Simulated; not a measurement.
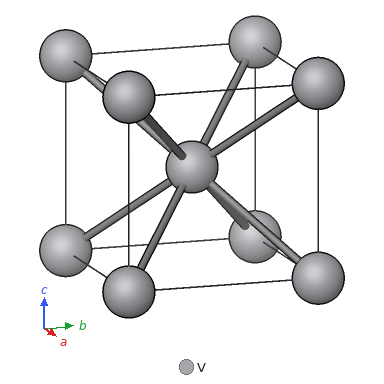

System: V, space group Im-3m (No. 229). The picture shows the conventional cell.

The given structure:
```
V
1.0
    -1.51435    1.51435    1.51435
     1.51435   -1.51435    1.51435
     1.51435    1.51435   -1.51435
V
1
Direct
  0.00000 0.00000 0.00000
```

How it was computed, with an electronic-structure code: plane-wave DFT, collinear spins; energies at scaled volumes of the given cell, shape and fractions fixed, counted from the fit's minimum, third-order Birch-Murnaghan fit. Level: PBE, collinear spin.

- k mesh: 12×12×12
- occupations: Fermi–Dirac
- smearing width: 0.05 eV
- potentials: PseudoDojo standard
- wave cutoff: 1143 eV
- density cutoff: 4572 eV

Describe the result: the energy and pressure against volume. The volume takes the values 13.06, 13.34, 13.61, 13.89, 14.17, 14.45, 14.72 Å³/atom.

A third-order Birch–Murnaghan fit gives V0 = 13.46 Å³/atom, B0 = 181 GPa and B′ = 3.7. The energy is 7.27 meV/atom at volume 13.06 Å³/atom and 57.70 meV/atom at 14.72 Å³/atom; the lowest computed point is at volume 13.34 Å³/atom (0.72 meV/atom). The pressure falls from 5.85 GPa at volume 13.06 Å³/atom to −13.65 GPa at 14.72 Å³/atom, and changes sign near 13.47 Å³/atom.

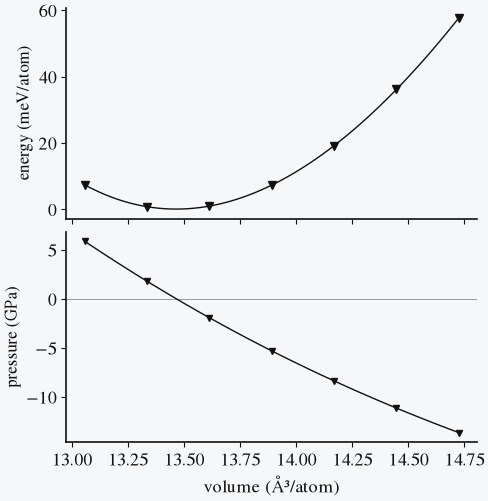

Time and hardware: the PBE equation of state behind this needed 40 s of wall time on 2 threads of Arm Neoverse V1. The host was shared with other jobs. The program was a development build.
